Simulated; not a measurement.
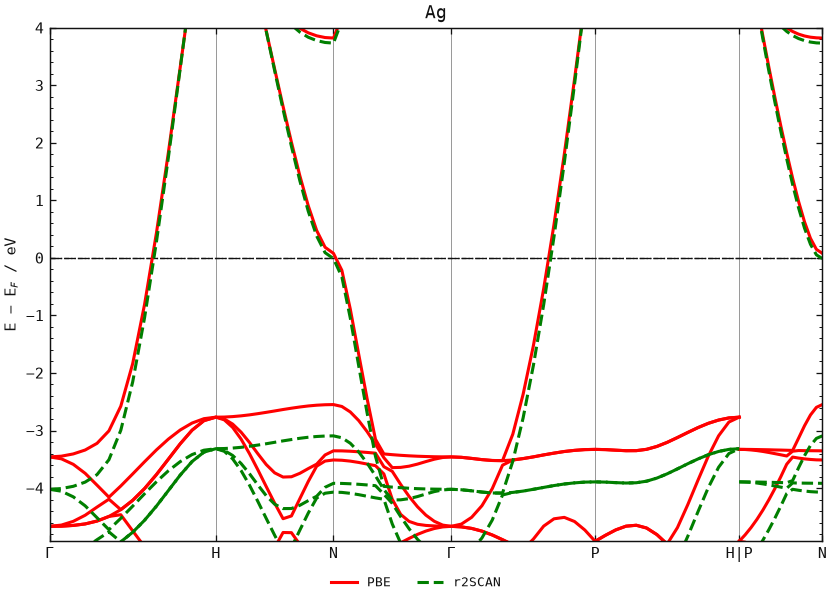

Band structures of bcc Ag, space group Im-3m, 1 atom in the primitive cell (cubic a = 3.311 Å), by two methods on the same cell. Each is counted from its own Fermi level.

Question: What changes from one method to the other?

Answer: Both give a metal. Levels within 1 eV of the Fermi level in either run differ by 0.14 eV on average and by 0.28 eV at most (between Γ and P). Filled levels 1 to 5 eV under it lie 0.55 eV deeper on average in r2SCAN than in PBE.

Settings. PBE: built-in PAW, no spin polarisation, no spin-orbit coupling, 11×11×11 k mesh, 420 eV cutoff, Fermi-Dirac smearing of 0.05 eV. r2SCAN: built-in PAW, no spin polarisation, no spin-orbit coupling, 6×6×6 k mesh, 500 eV cutoff, Fermi-Dirac smearing of 0.05 eV.

Bands are joined in order of energy. This isn't the form of Ag at room conditions, which is fcc. PBE: the k mesh is thin for a metal, so its Fermi level is uncertain. r2SCAN: the k mesh is coarse, so the values aren't converged. r2SCAN: the PAW data sets were made with another functional.

Wall-clock times: PBE band structure, 0.72 s on 2 threads of Arm Neoverse V2; r2SCAN band structure, 1.6 s on 2 threads of AMD EPYC 7R43 (Zen 3). Each time covers all that its run computed. The hosts were shared, and the program was a development build.
